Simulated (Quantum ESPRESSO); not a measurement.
# Au (Im-3m) in Quantum ESPRESSO: reference runs

Reference runs on Au: the cell as given and a disturbed copy.

All numbers are computed with Quantum ESPRESSO 7.5; they aren't measurements. Logs are shortened: lines on timing, memory, paths and dates and some standing lists are left out, and cuts for length are marked.

### 1 The crystal as given

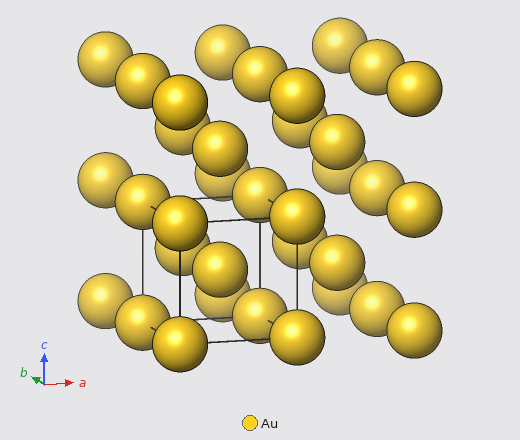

The structure, seen slightly off an axis (gold amber).

This isn't the form of Au at room conditions, which is fcc.

### 2 Single point, PBEsol

pw.in

```
&CONTROL
  calculation = 'scf'
  prefix = 'pwscf'
  outdir = './tmp'
  pseudo_dir = './pseudo'
  tprnfor = .true.
  tstress = .true.
  disk_io = 'low'
/
&SYSTEM
  ibrav = 0
  nat = 1
  ntyp = 1
  ecutwfc = 45
  ecutrho = 360
  nbnd = 11
  occupations = 'smearing'
  smearing = 'fd'
  degauss = 0.00367493
/
&ELECTRONS
  conv_thr = 2d-10
  electron_maxstep = 120
  mixing_beta = 0.5
/
ATOMIC_SPECIES
Au   196.9666 au_pbesol_v1.uspp.F.UPF
CELL_PARAMETERS angstrom
  -1.6572690000    1.6572690000    1.6572690000
   1.6572690000   -1.6572690000    1.6572690000
   1.6572690000    1.6572690000   -1.6572690000
ATOMIC_POSITIONS crystal
Au     0.0000000000    0.0000000000    0.0000000000
K_POINTS automatic
11 11 11 0 0 0
```

pp_density.in

```
&INPUTPP
  prefix = 'pwscf'
  outdir = './tmp'
  filplot = 'density.dat'
  plot_num = 0
/
&PLOT
  nfile = 1
  filepp(1) = 'density.dat'
  iflag = 3
  output_format = 6
  fileout = 'density.cube'
/
```

pp_potential.in

```
&INPUTPP
  prefix = 'pwscf'
  outdir = './tmp'
  filplot = 'potential.dat'
  plot_num = 11
/
&PLOT
  nfile = 1
  filepp(1) = 'potential.dat'
  iflag = 3
  output_format = 6
  fileout = 'potential.cube'
/
```

Potentials or basis: GBRV 1.5 PBEsol.

Run with:

```console
$ OMP_NUM_THREADS=1 mpirun -n 2 pw.x -nk 2 -in pw.in > pw.out
$ OMP_NUM_THREADS=1 mpirun -n 1 pp.x -in pp_density.in > pp_density.out
$ OMP_NUM_THREADS=1 mpirun -n 1 pp.x -in pp_potential.in > pp_potential.out
```

pw.out:

```text
This program is part of the open-source Quantum ESPRESSO suite
     for quantum simulation of materials; please cite
[... 13 lines left out ...]
     --------------------
     sticks:   dense  smooth     PW     G-vecs:    dense   smooth      PW
     Sum         797     399    129                14171     5017     959

     Using Slab Decomposition

     bravais-lattice index     =            0
     lattice parameter (alat)  =       5.4244  a.u.
     unit-cell volume          =     122.8671 (a.u.)^3
     number of atoms/cell      =            1
     number of atomic types    =            1
     number of electrons       =        11.00
     number of Kohn-Sham states=           11
     kinetic-energy cutoff     =      45.0000  Ry
     charge density cutoff     =     360.0000  Ry
     scf convergence threshold =      2.0E-10
     mixing beta               =       0.5000
     number of iterations used =            8  plain     mixing
     Exchange-correlation= SLA  PW   PSX  PSC
                           (   1   4  10   8   0   0   0)

     celldm(1)=   5.424410  celldm(2)=   0.000000  celldm(3)=   0.000000
     celldm(4)=   0.000000  celldm(5)=   0.000000  celldm(6)=   0.000000

     crystal axes: (cart. coord. in units of alat)
               a(1) = (  -0.577350   0.577350   0.577350 )
               a(2) = (   0.577350  -0.577350   0.577350 )
               a(3) = (   0.577350   0.577350  -0.577350 )

     reciprocal axes: (cart. coord. in units 2 pi/alat)
               b(1) = ( -0.000000  0.866025  0.866025 )
               b(2) = (  0.866025 -0.000000  0.866025 )
               b(3) = (  0.866025  0.866025  0.000000 )

     PseudoPot. # 1 for Au read from file:
     au_pbesol_v1.uspp.F.UPF
     Pseudo is Ultrasoft + core correction, Zval = 11.0
     Generated by new atomic code, or converted to UPF format
     Using radial grid of  985 points,  7 beta functions with:
                l(1) =   0
                l(2) =   0
                l(3) =   1
                l(4) =   1
                l(5) =   2
                l(6) =   2
                l(7) =   3
     Q(r) pseudized with  6 coefficients,  rinner =    1.900   1.900   1.900
                                                       1.900   1.900   1.900
                                                       1.900

     atomic species   valence    mass     pseudopotential
     Au               11.00   196.96660     Au( 1.00)

     48 Sym. Ops., with inversion, found

   Cartesian axes

     site n.     atom                  positions (alat units)
         1        Au     tau(   1) = (   0.0000000   0.0000000   0.0000000  )

     number of k points=    56  Fermi-Dirac smearing, width (Ry)=  0.0037
                       cart. coord. in units 2pi/alat
        k(    1) = (   0.0000000   0.0000000   0.0000000), wk =   0.0015026
        k(    2) = (   0.0787296   0.0787296   0.0000000), wk =   0.0180316
        k(    3) = (   0.1574592   0.1574592   0.0000000), wk =   0.0180316
        k(    4) = (   0.2361887   0.2361887   0.0000000), wk =   0.0180316
        k(    5) = (   0.3149183   0.3149183   0.0000000), wk =   0.0180316
        k(    6) = (   0.3936479   0.3936479   0.0000000), wk =   0.0180316
[... 48 lines left out ...]
        k(   55) = (  -0.7872958  -0.0787296  -0.0787296), wk =   0.0120210
        k(   56) = (  -0.0000000  -0.0000000   0.7872958), wk =   0.0090158

     Dense  grid:    14171 G-vectors     FFT dimensions: (  36,  36,  36)

     Smooth grid:     5017 G-vectors     FFT dimensions: (  24,  24,  24)

     Initial potential from superposition of free atoms

     starting charge      10.9999, renormalised to      11.0000
     Starting wfcs are    9 randomized atomic wfcs +    2 random wfcs

     Self-consistent Calculation

     iteration #  1     ecut=    45.00 Ry     beta= 0.50
     Davidson diagonalization with overlap
     ethr =  1.00E-02,  avg # of iterations =  4.6

     Threshold (ethr) on eigenvalues was too large:
     Diagonalizing with lowered threshold

     Davidson diagonalization with overlap
     ethr =  7.13E-04,  avg # of iterations =  1.2

     total energy              =    -114.72340264 Ry
     estimated scf accuracy    <       0.07811878 Ry

     iteration #  2     ecut=    45.00 Ry     beta= 0.50
     Davidson diagonalization with overlap
     ethr =  7.10E-04,  avg # of iterations =  2.2

     total energy              =    -114.74419577 Ry
     estimated scf accuracy    <       0.00748063 Ry

     iteration #  3     ecut=    45.00 Ry     beta= 0.50
     Davidson diagonalization with overlap
     ethr =  6.80E-05,  avg # of iterations =  4.5

     total energy              =    -114.74554785 Ry
     estimated scf accuracy    <       0.00033960 Ry

     iteration #  4     ecut=    45.00 Ry     beta= 0.50
     Davidson diagonalization with overlap
     ethr =  3.09E-06,  avg # of iterations =  7.9

     total energy              =    -114.74557717 Ry
     estimated scf accuracy    <       0.00002204 Ry

     iteration #  5     ecut=    45.00 Ry     beta= 0.50
     Davidson diagonalization with overlap
     ethr =  2.00E-07,  avg # of iterations =  2.3

     total energy              =    -114.74558207 Ry
     estimated scf accuracy    <       0.00000014 Ry

     iteration #  6     ecut=    45.00 Ry     beta= 0.50
     Davidson diagonalization with overlap
     ethr =  1.25E-09,  avg # of iterations =  4.2

     total energy              =    -114.74558223 Ry
     estimated scf accuracy    <       0.00000002 Ry

     iteration #  7     ecut=    45.00 Ry     beta= 0.50
     Davidson diagonalization with overlap
     ethr =  2.03E-10,  avg # of iterations =  2.0

     total energy              =    -114.74558223 Ry
     estimated scf accuracy    <          7.7E-10 Ry

     iteration #  8     ecut=    45.00 Ry     beta= 0.50
     Davidson diagonalization with overlap
     ethr =  7.03E-12,  avg # of iterations =  3.4

     End of self-consistent calculation

          k = 0.0000 0.0000 0.0000 (   627 PWs)   bands (ev):

     4.7504   9.4753   9.4753   9.4753  11.2198  11.2198  30.5172  30.5172
    30.5172  34.8737  34.8737

          k = 0.0787 0.0787 0.0000 (   621 PWs)   bands (ev):

     5.0354   9.3893   9.4827   9.6700  11.1223  11.2260  30.3132  30.5327
    30.8678  34.4915  34.6845

          k = 0.1575 0.1575 0.0000 (   629 PWs)   bands (ev):

     5.8250   9.1663   9.5025  10.2245  10.9615  11.2488  28.3123  29.8711
    31.8301  33.3147  33.5875

          k = 0.2362 0.2362 0.0000 (   628 PWs)   bands (ev):

     6.7960   8.8894   9.7625  10.9471  11.0398  11.2929  24.6486  28.3848
    31.0736  33.1395  33.6327

          k = 0.3149 0.3149 0.0000 (   632 PWs)   bands (ev):

     7.2713   8.6483  10.7964  11.2501  11.3484  11.9134  20.9187  27.0806
    28.8686  34.2334  34.3829

          k = 0.3936 0.3936 0.0000 (   626 PWs)   bands (ev):

     7.3054   8.5105  11.0656  11.3887  12.5147  13.0455  17.8215  26.3654
    27.5603  34.7264  34.9879

          k = 0.1575 0.0787 0.0787 (   629 PWs)   bands (ev):

     5.5784   9.2980   9.3862  10.0894  10.9714  11.2604  29.6231  29.9163
    31.2472  32.4695  34.2584

          k = 0.2362 0.1575 0.0787 (   623 PWs)   bands (ev):

     6.5157   9.0631   9.3719  10.8390  10.8807  11.3257  26.5853  28.5190
    30.6168  32.2209  34.7345

          k = 0.3149 0.2362 0.0787 (   625 PWs)   bands (ev):

     7.3095   8.8003   9.8392  10.9359  11.3757  11.9191  22.7838  27.1689
    28.8663  33.4326  34.9256

          k = 0.3936 0.3149 0.0787 (   631 PWs)   bands (ev):

     7.4803   8.6126  10.7598  11.1310  11.6487  13.2349  19.2792  26.1318
    27.4816  34.4300  34.9645

          k = 0.4724 0.3936 0.0787 (   626 PWs)   bands (ev):

     7.4638   8.5456  11.0644  11.1063  12.0703  14.5531  17.1291  25.7225
    26.9669  34.8354  34.9773

          k = 0.3149 0.1575 0.1575 (   624 PWs)   bands (ev):

     7.4084   9.0623   9.1418  10.8265  11.3838  11.9945  24.1914  26.1055
    29.1247  32.6249  34.9564

          k = 0.3936 0.2362 0.1575 (   627 PWs)   bands (ev):

     7.8619   8.8348   9.6980  10.9546  11.4659  13.4622  21.0018  24.4734
    28.0581  33.4143  34.9807

          k = 0.4724 0.3149 0.1575 (   625 PWs)   bands (ev):

     7.8705   8.7188  10.2972  11.0697  11.6804  15.3342  18.0039  23.5429
    27.4519  34.2305  34.9805

          k = 0.4724 0.2362 0.2362 (   622 PWs)   bands (ev):

     8.1344   8.9739   9.6716  11.1008  11.5069  15.3760  19.3317  21.9288
    27.8569  33.7512  34.9893

          k = 0.5511 0.3149 0.2362 (   620 PWs)   bands (ev):

     8.1760   9.0451   9.6925  11.2270  11.5259  17.0282  17.9433  20.7859
    27.8125  34.2783  34.9234

          k = 0.1575 0.1575 0.1575 (   622 PWs)   bands (ev):

     6.3175   9.1231   9.1231  10.8759  11.1213  11.1213  28.5643  28.5643
    28.6112  31.8813  34.9228

          k = 0.2362 0.2362 0.1575 (   629 PWs)   bands (ev):

     7.2924   8.8480   9.1134  11.0717  11.2566  11.9690  24.5923  27.2564
    27.2617  33.0190  34.9516

          k = 0.3149 0.3149 0.1575 (   626 PWs)   bands (ev):

     7.7566   8.6355   9.8523  11.1265  11.3509  13.3326  20.9174  25.9862
    26.1715  34.3405  34.9652

          k = 0.3936 0.3936 0.1575 (   627 PWs)   bands (ev):

     7.7415   8.5218  10.8594  11.1851  11.3997  15.0099  17.8363  25.1214
    25.5715  34.9504  34.9732

          k =-0.0000-0.0000 0.1575 (   623 PWs)   bands (ev):

     5.3173   9.5052   9.5052   9.6681  10.8958  11.3373  29.9867  31.0852
    31.0853  32.2932  34.7056

          k = 0.3149 0.2362 0.2362 (   630 PWs)   bands (ev):

     8.0885   8.8351   8.9641  11.1490  11.3381  13.3948  22.1097  24.7133
    26.1980  34.1650  34.9816
[... 98 lines left out ...]
     8.0953   9.3485   9.4428  10.5762  11.7764  12.9364  21.7261  26.3959
    27.3355  31.7355  34.9808

          k = 0.0787-0.0787 0.4724 (   625 PWs)   bands (ev):

     8.3124   9.0202   9.8388  10.4008  11.4099  12.7722  23.3767  25.1850
    28.6195  30.0406  34.9758

          k =-0.0000-0.2362 0.5511 (   625 PWs)   bands (ev):

     8.0281   9.3319   9.5422  10.5657  12.4072  15.1386  18.3752  25.2866
    26.9817  33.0762  34.9326

          k = 0.0787-0.1575 0.5511 (   624 PWs)   bands (ev):

     8.3981   8.9417   9.6569  10.7337  11.9549  14.6913  20.4060  23.5405
    28.4577  31.1291  34.9054

          k =-0.7873-0.2362-0.2362 (   628 PWs)   bands (ev):

     8.3004   9.1117   9.4760  10.7990  12.2699  17.2741  17.3954  22.9735
    28.3398  32.4054  33.9368

          k =-0.7086-0.1575-0.2362 (   628 PWs)   bands (ev):

     8.6410   8.7303   9.3883  11.3398  11.8897  16.9532  19.3154  20.8131
    30.1945  30.9801  32.9477

          k =-0.0000-0.0000 0.4724 (   615 PWs)   bands (ev):

     8.3395   9.0822  10.2334  10.2334  10.9594  12.4568  25.8620  26.2289
    26.2289  29.0449  34.9746

          k =-0.0000-0.0787 0.5511 (   627 PWs)   bands (ev):

     8.4772   8.7010  10.3164  10.6033  11.6654  13.8282  22.6592  24.5113
    26.7198  29.5402  34.8921

          k =-0.0000-0.1575 0.6298 (   626 PWs)   bands (ev):

     8.2677   8.6869  10.2596  10.7211  12.3068  16.2135  19.2587  23.4184
    27.0959  30.8572  33.0433

          k = 0.0787-0.0787 0.6298 (   636 PWs)   bands (ev):

     8.3468   8.4324  10.3827  11.2082  11.9971  15.7537  21.0936  22.1837
    27.4209  29.6347  32.7919

          k =-0.7873-0.1575-0.1575 (   635 PWs)   bands (ev):

     8.2320   8.3823  10.3380  11.4727  12.1902  17.9572  18.8373  21.3176
    28.0420  30.6989  30.7020

          k =-0.0000-0.0000 0.6298 (   638 PWs)   bands (ev):

     8.2477   8.3112  11.1556  11.1556  11.7125  15.1984  22.7829  22.7829
    25.3210  29.0901  32.6570

          k =-0.0000-0.0787 0.7086 (   637 PWs)   bands (ev):

     8.0167   8.1031  11.3193  11.5004  12.2171  17.3593  20.2743  21.6632
    25.8740  29.4301  30.6304

          k =-0.7873-0.0787-0.0787 (   637 PWs)   bands (ev):

     7.9327   7.9327  11.4129  12.1193  12.1193  18.9665  20.0342  20.0342
    25.6963  29.5894  29.5894

          k =-0.0000-0.0000 0.7873 (   642 PWs)   bands (ev):

     7.7813   7.8036  12.0918  12.0918  12.1929  18.9871  20.4966  20.4966
    23.8704  29.1930  29.5021

     the Fermi energy is    13.8378 ev

!    total energy              =    -114.74558223 Ry
     estimated scf accuracy    <          1.1E-11 Ry
     smearing contrib. (-TS)   =      -0.00043595 Ry
     internal energy E=F+TS    =    -114.74514628 Ry

     The total energy is F=E-TS. E is the sum of the following terms:
     one-electron contribution =       8.49163320 Ry
     hartree contribution      =       8.99389959 Ry
     xc contribution           =     -61.92775052 Ry
     ewald contribution        =     -70.30292855 Ry

     convergence has been achieved in   8 iterations

     Forces acting on atoms (cartesian axes, Ry/au):

     atom    1 type  1   force =     0.00000000    0.00000000    0.00000000

     Total force =     0.000000     Total SCF correction =     0.000000

     Computing stress (Cartesian axis) and pressure

          total   stress  (Ry/bohr**3)                   (kbar)     P=      -92.53
  -0.00062900  -0.00000000  -0.00000000          -92.53       -0.00       -0.00
  -0.00000000  -0.00062900  -0.00000000           -0.00      -92.53       -0.00
  -0.00000000  -0.00000000  -0.00062900           -0.00       -0.00      -92.53

=------------------------------------------------------------------------------=
   JOB DONE.
=------------------------------------------------------------------------------=
```

It took 7.1 s on 2 MPI ranks of Intel Xeon 6975P-C (Granite Rapids), shared host; peak memory 0.2 GiB.

Results:

```
Free energy            : -1561.1932 eV
Pressure               : -9.3 GPa
Band gap on the k mesh : none (metal or under the smearing width)
```

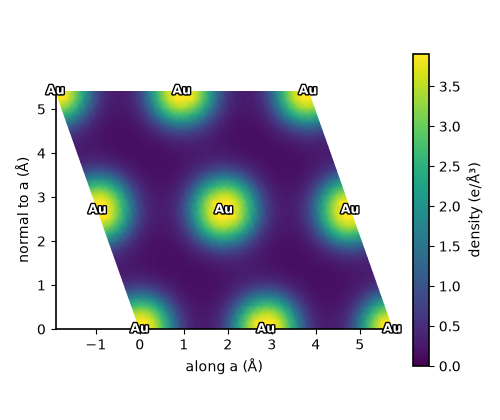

Electron density as the program wrote it (valence pseudo-density) in the ac plane at y = 0.000 (fractional), which holds Au.

[end of part 1 of 2]
